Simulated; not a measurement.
## Be$_{8}$Te$_{7}$ (charge +2): nudged elastic band (part 1 of 3)

Be$_{8}$Te$_{7}$ (defect cell, 15 atoms in the cell, total charge +2), computed with DFT PBEsol, scalar-relativistic, plane waves, PAW, no spin polarisation.

The structure derives from an entry of the Crystallography Open Database. It belongs to a series of runs on one base structure; here: band between the two ends.

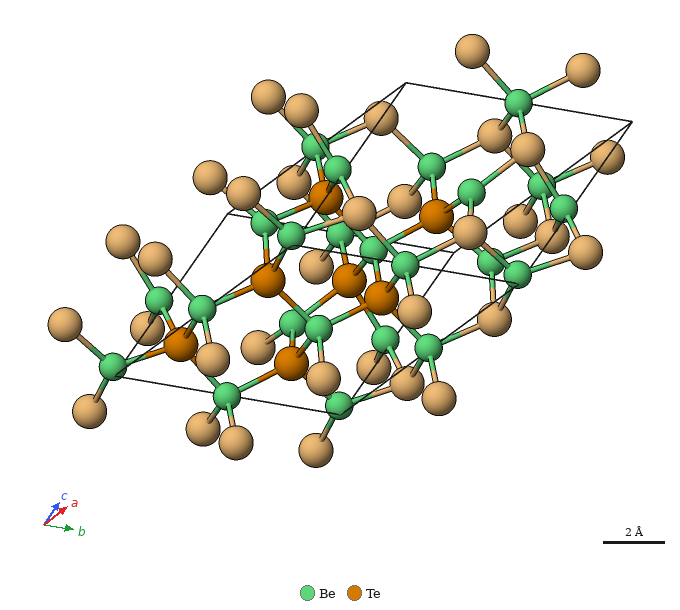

The input geometry (ball-and-stick view of the cell of the calculation, seen at an oblique angle; neighbours outside the cell are drawn fainter).

**The input**
```yaml
crystal:
  lattice:
    - [5.6057266001, -5.6057266001, 0.0]
    - [5.6057266001, 0.0, 5.6057266001]
    - [0.0, -5.6057266001, 5.6057266001]
  atoms:
    - { symbol: Be, position: [0.5691063663, -0.0230354554, 0.4769645446] }
    - { symbol: Be, position: [0.5034968669, -0.0104906006, 0.0034968669] }
    - { symbol: Be, position: [0.5034968669, 0.5034968669, 0.4895093994] }
    - { symbol: Be, position: [0.5034968669, 0.5034968669, 0.0034968669] }
    - { symbol: Be, position: [0.9769645446, -0.0230354554, 0.4769645446] }
    - { symbol: Be, position: [0.9769645446, -0.0230354554, 0.0691063663] }
    - { symbol: Be, position: [0.9769645446, 0.5691063663, 0.4769645446] }
    - { symbol: Be, position: [0.9895093994, 0.5034968669, 0.0034968669] }
    - { symbol: Te, position: [0.1305524457, 0.1305524457, 0.1194475543] }
    - { symbol: Te, position: [0.1305524457, 0.6194475543, 0.6305524457] }
    - { symbol: Te, position: [0.1305524457, 0.6194475543, 0.1194475543] }
    - { symbol: Te, position: [0.6194475543, 0.1305524457, 0.6305524457] }
    - { symbol: Te, position: [0.6194475543, 0.1305524457, 0.1194475543] }
    - { symbol: Te, position: [0.6194475543, 0.6194475543, 0.6305524457] }
    - { symbol: Te, position: [0.625, 0.625, 0.125] }
total_charge: 2
basis:
  ecutwfc: 420
kpoints:
  mp_grid: { grid: [4, 4, 4] }
hamiltonian:
  xc: pbesol
scf:
  occupations: { method: gaussian, width: 0.05 }
output:
  forces: true
neb:
  images: 3
  f_tol: 0.05
  max_iterations: 60
  order_check: false
  final_atoms:
    - { symbol: Be, position: [0.4769645457, -0.0230354543, 0.4769645457] }
    - { symbol: Be, position: [0.4769645457, -0.0230354543, 0.069106363] }
    - { symbol: Be, position: [0.4769645457, 0.569106363, 0.4769645457] }
    - { symbol: Be, position: [0.489509402, 0.503496866, 0.003496866] }
    - { symbol: Be, position: [1.069106363, -0.0230354543, 0.4769645457] }
    - { symbol: Be, position: [1.003496866, -0.010490598, 0.003496866] }
    - { symbol: Be, position: [1.003496866, 0.503496866, 0.489509402] }
    - { symbol: Be, position: [1.003496866, 0.503496866, 0.003496866] }
    - { symbol: Te, position: [0.1194475546, 0.1305524454, 0.1194475546] }
    - { symbol: Te, position: [0.1194475546, 0.6194475546, 0.6305524454] }
    - { symbol: Te, position: [0.125, 0.625, 0.125] }
    - { symbol: Te, position: [1.1194475546, 0.1305524454, 0.6305524454] }
    - { symbol: Te, position: [0.6305524454, 0.1305524454, 0.1194475546] }
    - { symbol: Te, position: [0.6305524454, 0.6194475546, 0.6305524454] }
    - { symbol: Te, position: [0.6305524454, 0.6194475546, 0.1194475546] }
  climbing: false
```

Run on 4 threads of Intel Xeon (Granite Rapids), 192 GiB of memory available, shared host.

Launched with:
```bash
dft run input.yaml --threads 4 --pin off --max-ram 9216MiB --backend cpu --events-out ev --progress --plain --runs-dir out
```

**The program's output**
```
Warning: neb: disabling space-group detection — the band's intermediate images generally break the endpoint symmetry, so no spatial operation reduces the k-mesh or symmetrises the density, except that a semilocal band can use its path's symmetry ahead of convergence; time reversal is kept, so that k and −k are solved as one point where they differ and the mesh holds both, and exact exchange and, on two spinor components, a DFT+U term hold to it where the run has them: on two components no moment then forms, and a state that bears one, which a typed moment (crystal.atoms[].spin; refused beside efield: under a hybrid functional) reaches, can lie lower, under hf by electronvolts; crystal.symmetry.detect: false (a key that needs symmetry detection or time reversal refuses this as the deck is read) with time_reversal: false beside it drops time reversal too
Engine: dft, x86_64-unknown-linux-gnu
Pseudopotentials: kind: paw
Pseudopotential: Be, paw, valence charge 2, recommended cutoff 420 eV (normal), Be.paw
Pseudopotential: Te, paw, valence charge 16, recommended cutoff 420 eV (normal), Te.paw
Functional definition: PBEsol
  exchange = pbesol_x
  correlation = pbesol_c
parallel-image band execution: 3 concurrent image workers
NEB image 0
Crystal: 15 atoms, lattice volume = 352.311 Å³
Basis set: ecut = 420 eV, 6855 PW (Γ), exchange–correlation on 108×108×108 points (8 copies of the dense FFT grid, shifted against one another)
Bands: 78, of which v1, the nominal top of the filled ones, is band 63 counted from 1 (62 counted from 0)
Symmetry: 1 space group operations
k-points: 36 of 64 (time reversal used)
Non-local potential: Be, projectors of the file, l = 0: 2, l = 1: 2, l = 2: 1
Non-local potential: Te, projectors of the file, l = 0: 2, l = 1: 2, l = 2: 2, l = 3: 2
PAW form: soft (Blöchl's): semilocal exchange-correlation on the pseudo side does not see the compensation charge
PAW frozen core: Be, regenerated for the run's functional, and the local potential with it (the file was generated under x = pbe(κ = 0.804, μ = 0.2195149727645171), c = pbe(β = 0.06672455060314922))
PAW frozen core: Te, regenerated for the run's functional, and the local potential with it (the file was generated under x = pbe(κ = 0.804, μ = 0.2195149727645171), c = pbe(β = 0.06672455060314922))
PAW one-centre angular grid: Be, 110 points (default); XC on 64 Gauss nodes
PAW one-centre angular grid: Te, 590 points (default); XC on 64 Gauss nodes
Initial density: superposition of atomic densities (neutral atoms scaled as one to the charged cell's electrons: chi_scale 0, normalization atom), corrected by the library's trained network
Initial wavefunctions: pseudopotential atomic-orbital guess
Functional: x = pbesol(κ = 0.804, μ = 0.12345679012345678), c = pbesol(β = 0.046)
SCF iter   1: F=—  HF=-49051.779203 eV  |F-HF|=—  |Δ(HF+E_count)|=         —  Δρ=3.08e-2  dr2=6.38e0  ethr=1.77e-3  ⟨swp⟩=10.9  Hψ=13802  notcnv=0  defer=77
preconditioner: auto → Resta (q_TF=auto, 2.299 Å⁻¹)  ε∞=3.7  [insulator: Δε(μ)=1.295 eV  Ē_g=9.069 eV  σ=0.050 eV  W_gap=1.00  n_scr=64 (ndim 8)  ℏωp=14.8 eV  f_vac=0.073  D(μ)=0.00/eV (n_scr^D=0)  ε∞_Penn≈3.7]
SCF iter   2: F=—  HF=-49049.503668 eV  |F-HF|=—  |Δ(HF+E_count)|=    2.28e0  Δρ=1.19e-2  dr2=1.06e0  ethr=1.77e-3  ⟨swp⟩=3.0  Hψ=7301  notcnv=0  defer=334
SCF iter   3: F=—  HF=-49049.039478 eV  |F-HF|=—  |Δ(HF+E_count)|=   4.64e-1  Δρ=3.16e-3  dr2=9.41e-2  ethr=8.38e-4  ⟨swp⟩=3.1  Hψ=3792  notcnv=0  defer=334
SCF iter   4: F=—  HF=-49049.008648 eV  |F-HF|=—  |Δ(HF+E_count)|=   3.08e-2  Δρ=8.01e-4  dr2=8.76e-3  ethr=7.47e-5  ⟨swp⟩=2.8  Hψ=3696  notcnv=0  defer=334
SCF iter   5: F=—  HF=-49049.012737 eV  |F-HF|=—  |Δ(HF+E_count)|=   4.09e-3  Δρ=4.09e-4  dr2=1.70e-3  ethr=6.95e-6  ⟨swp⟩=2.0  Hψ=3467  notcnv=0  defer=334
SCF iter   6: F=—  HF=-49049.014621 eV  |F-HF|=—  |Δ(HF+E_count)|=   1.88e-3  Δρ=1.48e-4  dr2=2.28e-4  ethr=1.35e-6  ⟨swp⟩=2.0  Hψ=4808  notcnv=0  defer=334
SCF iter   7: F=—  HF=-49049.015100 eV  |F-HF|=—  |Δ(HF+E_count)|=   4.79e-4  Δρ=4.03e-5  dr2=1.06e-5  ethr=1.81e-7  ⟨swp⟩=3.0  Hψ=5331  notcnv=0  defer=334
SCF iter   8: F=—  HF=-49049.015212 eV  |F-HF|=—  |Δ(HF+E_count)|=   1.12e-4  Δρ=1.41e-5  dr2=8.91e-7  ethr=8.45e-9  ⟨swp⟩=2.8  Hψ=3776  notcnv=0  defer=334
SCF iter   9: F=-49049.015218 eV  HF=-49049.015218 eV  |F-HF|=3.50e-7  |Δ(HF+E_count)|=   6.48e-6  Δρ=2.69e-6  dr2=3.38e-8  ethr=7.94e-11  ⟨swp⟩=5.3  Hψ=9406  notcnv=0
SCF 1 converged in 9 iterations: F = -49049.015218 eV  dr2 = 3.38e-8
  greatest PAW one-centre occupation: 0.998 electrons in one spin orbital (limit 2), on the Te atom at site 14 (counted from 0), in its partial waves of l = 2
NSCF: frozen V_eff on 36 k-points
NEB image 4
SCF iter   1: F=—  HF=-49051.779167 eV  |F-HF|=—  |Δ(HF+E_count)|=         —  Δρ=3.08e-2  dr2=6.38e0  ethr=1.77e-3  ⟨swp⟩=10.9  Hψ=13842  notcnv=0  defer=77
SCF iter   2: F=—  HF=-49049.503824 eV  |F-HF|=—  |Δ(HF+E_count)|=    2.28e0  Δρ=1.19e-2  dr2=1.06e0  ethr=1.77e-3  ⟨swp⟩=3.0  Hψ=7302  notcnv=0  defer=334
SCF iter   3: F=—  HF=-49049.039623 eV  |F-HF|=—  |Δ(HF+E_count)|=   4.64e-1  Δρ=3.16e-3  dr2=9.41e-2  ethr=8.38e-4  ⟨swp⟩=3.1  Hψ=3792  notcnv=0  defer=334
SCF iter   4: F=—  HF=-49049.008655 eV  |F-HF|=—  |Δ(HF+E_count)|=   3.10e-2  Δρ=8.02e-4  dr2=8.78e-3  ethr=7.47e-5  ⟨swp⟩=2.8  Hψ=3699  notcnv=0  defer=334
SCF iter   5: F=—  HF=-49049.012734 eV  |F-HF|=—  |Δ(HF+E_count)|=   4.08e-3  Δρ=4.13e-4  dr2=1.72e-3  ethr=6.97e-6  ⟨swp⟩=2.0  Hψ=3459  notcnv=0  defer=334
SCF iter   6: F=—  HF=-49049.014606 eV  |F-HF|=—  |Δ(HF+E_count)|=   1.87e-3  Δρ=1.47e-4  dr2=2.29e-4  ethr=1.37e-6  ⟨swp⟩=2.0  Hψ=4808  notcnv=0  defer=334
SCF iter   7: F=—  HF=-49049.015093 eV  |F-HF|=—  |Δ(HF+E_count)|=   4.87e-4  Δρ=4.04e-5  dr2=1.07e-5  ethr=1.81e-7  ⟨swp⟩=3.0  Hψ=5388  notcnv=0  defer=334
SCF iter   8: F=—  HF=-49049.015211 eV  |F-HF|=—  |Δ(HF+E_count)|=   1.18e-4  Δρ=1.42e-5  dr2=9.07e-7  ethr=8.46e-9  ⟨swp⟩=2.8  Hψ=3776  notcnv=0  defer=334
SCF iter   9: F=-49049.015218 eV  HF=-49049.015218 eV  |F-HF|=3.49e-7  |Δ(HF+E_count)|=   6.63e-6  Δρ=2.65e-6  dr2=3.35e-8  ethr=7.94e-11  ⟨swp⟩=5.4  Hψ=9412  notcnv=0
SCF 2 converged in 9 iterations: F = -49049.015218 eV  dr2 = 3.35e-8
  greatest PAW one-centre occupation: 0.998 electrons in one spin orbital (limit 2), on the Te atom at site 10 (counted from 0), in its partial waves of l = 2
NSCF: frozen V_eff on 36 k-points
NEB end point (image 0): max|allowed force component| = 4.318e-3 eV/Å (the criterion of neb.relax_end_points is 1.000e-2)
NEB end point (image 4): max|allowed force component| = 4.319e-3 eV/Å (the criterion of neb.relax_end_points is 1.000e-2)
NEB image 1
SCF iter   1: F=—  HF=-49049.418708 eV  |F-HF|=—  |Δ(HF+E_count)|=         —  Δρ=3.13e-2  dr2=7.37e0  ethr=1.77e-3  ⟨swp⟩=10.8  Hψ=13677  notcnv=0  defer=64
preconditioner: auto → Resta (q_TF=auto, 2.299 Å⁻¹)  ε∞=3.7  [insulator: Δε(μ)=1.531 eV  Ē_g=8.934 eV  σ=0.050 eV  W_gap=1.00  n_scr=64 (ndim 8)  ℏωp=14.8 eV  f_vac=0.049  D(μ)=0.00/eV (n_scr^D=0)  ε∞_Penn≈3.7]
SCF iter   2: F=—  HF=-49046.903894 eV  |F-HF|=—  |Δ(HF+E_count)|=    2.51e0  Δρ=1.23e-2  dr2=1.29e0  ethr=1.77e-3  ⟨swp⟩=3.0  Hψ=7542  notcnv=0  defer=349
SCF iter   3: F=—  HF=-49046.369043 eV  |F-HF|=—  |Δ(HF+E_count)|=   5.35e-1  Δρ=3.19e-3  dr2=9.91e-2  ethr=1.03e-3  ⟨swp⟩=4.1  Hψ=3729  notcnv=0  defer=352
SCF iter   4: F=—  HF=-49046.338621 eV  |F-HF|=—  |Δ(HF+E_count)|=   3.04e-2  Δρ=8.54e-4  dr2=8.05e-3  ethr=7.87e-5  ⟨swp⟩=3.4  Hψ=3629  notcnv=0  defer=343
SCF iter   5: F=—  HF=-49046.341260 eV  |F-HF|=—  |Δ(HF+E_count)|=   2.64e-3  Δρ=3.68e-4  dr2=1.37e-3  ethr=6.39e-6  ⟨swp⟩=2.5  Hψ=3866  notcnv=0  defer=331
SCF iter   6: F=—  HF=-49046.342328 eV  |F-HF|=—  |Δ(HF+E_count)|=   1.07e-3  Δρ=1.55e-4  dr2=2.13e-4  ethr=1.09e-6  ⟨swp⟩=2.0  Hψ=4749  notcnv=0  defer=331
SCF iter   7: F=—  HF=-49046.342507 eV  |F-HF|=—  |Δ(HF+E_count)|=   1.78e-4  Δρ=4.15e-5  dr2=1.33e-5  ethr=1.69e-7  ⟨swp⟩=2.0  Hψ=4192  notcnv=0  defer=331
SCF iter   8: F=—  HF=-49046.342615 eV  |F-HF|=—  |Δ(HF+E_count)|=   1.08e-4  Δρ=1.30e-5  dr2=1.19e-6  ethr=1.06e-8  ⟨swp⟩=2.2  Hψ=3656  notcnv=0  defer=331
SCF iter   9: F=—  HF=-49046.342619 eV  |F-HF|=—  |Δ(HF+E_count)|=   4.49e-6  Δρ=4.24e-6  dr2=1.17e-7  ethr=9.48e-10  ⟨swp⟩=3.2  Hψ=5628  notcnv=0  defer=331
SCF iter  10: F=-49046.342620 eV  HF=-49046.342620 eV  |F-HF|=2.16e-8  |Δ(HF+E_count)|=   1.32e-7  Δρ=1.47e-6  dr2=1.28e-8  ethr=7.94e-11  ⟨swp⟩=5.0  Hψ=8726  notcnv=0
SCF 3 converged in 10 iterations: F = -49046.342620 eV  dr2 = 1.28e-8
  greatest PAW one-centre occupation: 0.998 electrons in one spin orbital (limit 2), on the Te atom at site 11 (counted from 0), in its partial waves of l = 2
NEB image 2
SCF iter   1: F=—  HF=-49046.363957 eV  |F-HF|=—  |Δ(HF+E_count)|=         —  Δρ=3.17e-2  dr2=7.87e0  ethr=1.77e-3  ⟨swp⟩=10.8  Hψ=14073  notcnv=0  defer=37
preconditioner: auto → Resta (q_TF=auto, 2.299 Å⁻¹)  ε∞=3.8  [insulator: Δε(μ)=1.038 eV  Ē_g=8.833 eV  σ=0.050 eV  W_gap=1.00  n_scr=64 (ndim 8)  ℏωp=14.8 eV  f_vac=0.026  D(μ)=0.00/eV (n_scr^D=0)  ε∞_Penn≈3.8]
SCF iter   2: F=—  HF=-49043.752153 eV  |F-HF|=—  |Δ(HF+E_count)|=    2.61e0  Δρ=1.22e-2  dr2=1.27e0  ethr=1.77e-3  ⟨swp⟩=3.0  Hψ=7650  notcnv=0  defer=337
SCF iter   3: F=—  HF=-49043.235571 eV  |F-HF|=—  |Δ(HF+E_count)|=   5.17e-1  Δρ=3.21e-3  dr2=8.89e-2  ethr=1.01e-3  ⟨swp⟩=4.0  Hψ=3707  notcnv=0  defer=337
SCF iter   4: F=—  HF=-49043.203268 eV  |F-HF|=—  |Δ(HF+E_count)|=   3.23e-2  Δρ=7.92e-4  dr2=6.04e-3  ethr=7.05e-5  ⟨swp⟩=3.0  Hψ=3995  notcnv=0  defer=353
SCF iter   5: F=—  HF=-49043.203927 eV  |F-HF|=—  |Δ(HF+E_count)|=   6.59e-4  Δρ=3.11e-4  dr2=8.15e-4  ethr=4.79e-6  ⟨swp⟩=2.4  Hψ=3783  notcnv=0  defer=334
SCF iter   6: F=—  HF=-49043.204309 eV  |F-HF|=—  |Δ(HF+E_count)|=   3.82e-4  Δρ=1.19e-4  dr2=1.09e-4  ethr=6.47e-7  ⟨swp⟩=3.0  Hψ=4775  notcnv=0  defer=334
SCF iter   7: F=—  HF=-49043.204338 eV  |F-HF|=—  |Δ(HF+E_count)|=   2.90e-5  Δρ=3.55e-5  dr2=9.88e-6  ethr=8.64e-8  ⟨swp⟩=2.0  Hψ=4382  notcnv=0  defer=334
SCF iter   8: F=—  HF=-49043.204322 eV  |F-HF|=—  |Δ(HF+E_count)|=   1.64e-5  Δρ=1.04e-5  dr2=7.71e-7  ethr=7.84e-9  ⟨swp⟩=2.0  Hψ=3721  notcnv=0  defer=334
SCF iter   9: F=-49043.204323 eV  HF=-49043.204323 eV  |F-HF|=1.81e-8  |Δ(HF+E_count)|=   1.28e-6  Δρ=3.27e-6  dr2=5.66e-8  ethr=7.94e-11  ⟨swp⟩=5.6  Hψ=9276  notcnv=0
SCF 4 converged in 9 iterations: F = -49043.204323 eV  dr2 = 5.66e-8
  greatest PAW one-centre occupation: 0.999 electrons in one spin orbital (limit 2), on the Te atom at site 11 (counted from 0), in its partial waves of l = 2
NEB image 3
```

Cost: the PBEsol path search behind this (15 atoms in its input) took 7.8 min of wall time on 4 threads of Intel Xeon 6975P-C (Granite Rapids). The machine was shared, so the time is rough. The program was a development build.
